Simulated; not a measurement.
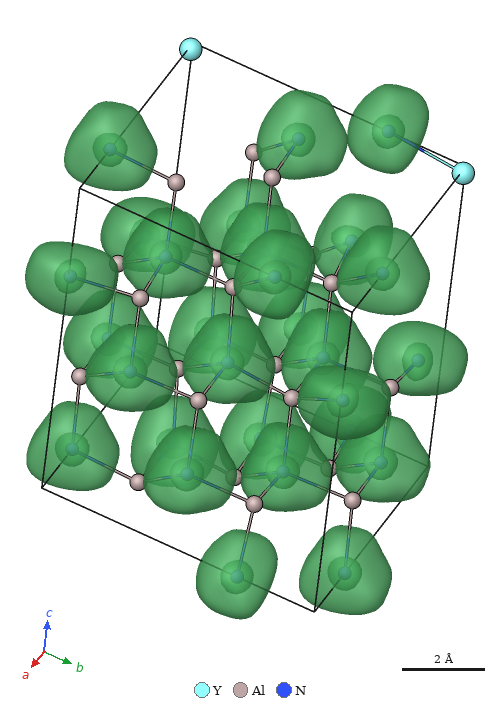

Figure 1: YAl$_{14}$N$_{16}$ (cell with a defect). Isosurface of the ELF at 0.65 (green), seen at an oblique angle. Core shells and regions of very low density are left out. Sticks mark near contacts.

Spin-polarised.

Theory: DFT PBE, scalar-relativistic, plane waves, PAW.

In a PAW calculation such maps are meaningful between the atoms, not at the nuclei.

```xyz
31
Lattice="-4.4032 -4.4032 4.4032 4.4032 -4.4032 -4.4032 4.4032 4.4032 4.4032" Properties=species:S:1:pos:R:3 pbc="T T T"
Y     4.2675    4.2675    4.4145
Al    4.4140   -2.1958    2.1985
Al    2.1928   -4.3419   -2.1052
Al   -0.0018   -6.5392    2.2077
Al   -2.1895   -2.1895    4.3816
Al    0.0295    0.0295    4.4161
Al   -0.0038   -2.2717    6.5075
Al    2.1901   -2.1479    4.4232
Al    4.3911    0.0255    4.3683
Al    2.2553   -2.2131    0.0200
Al    0.0255   -4.4153    4.3683
Al    2.1315   -4.4070    2.1043
Al   -2.1959   -4.3924    2.1985
Al    0.0613   -2.2103    2.2981
Al    2.2672   -0.0018    2.2077
N     5.4024   -0.9321    1.2515
N    -1.2437   -7.5537    1.2472
N     3.3201   -1.0937    3.3225
N     1.0723   -3.2416   -1.0634
N     3.3094   -1.0831   -1.0807
N     1.0580   -5.5000    1.0291
N     3.3365   -3.3096    1.1029
N    -1.2519   -1.2519    7.3858
N     1.0935   -1.0667    5.5061
N    -0.9321   -3.4040    1.2515
N     1.2526   -1.2437    1.2472
N    -1.0969   -3.3451    5.4322
N     1.1616   -3.3308    3.3398
N     1.1776    1.1776    7.6215
N    -1.0723   -1.0723    3.3145
N     1.0052    1.0052    3.1469
```

### What do the ELF domains correspond to?

The ELF exceeds this value in 16 regions on N in which the atom's valence shell and bonds are merged, counted in one cell of 31 atoms. Any copies at cell faces, edges or corners count once. Profiles from the grid: Al–N (1.84 Å): the ELF peaks at about 0.90 in the valence shell of N, 0.7 Å from its nucleus, and is about 0.90 at the midpoint. Y–N (2.13 Å): the ELF peaks at about 0.85 in the valence shell of N, 0.6 Å from its nucleus, and drops to about 0.25 between the two atoms; a largely ionic contact.

### Metal or insulator at this level of theory?

It is gapped, with a Kohn–Sham gap of 0.33 eV at the computed k-points, an upper bound to the gap of this method.

Time and hardware: a run of the PBE relaxation behind this (31 atoms in its input) took 54 s (wall time) on 4 threads of Arm Neoverse V2, with a peak memory of 1 GiB. The command was `dft run input.yaml --threads 4 --pin off --max-ram 8192MiB --backend cpu --events-out ev --progress --plain --runs-dir out`. The host was shared, and the program was a development build.
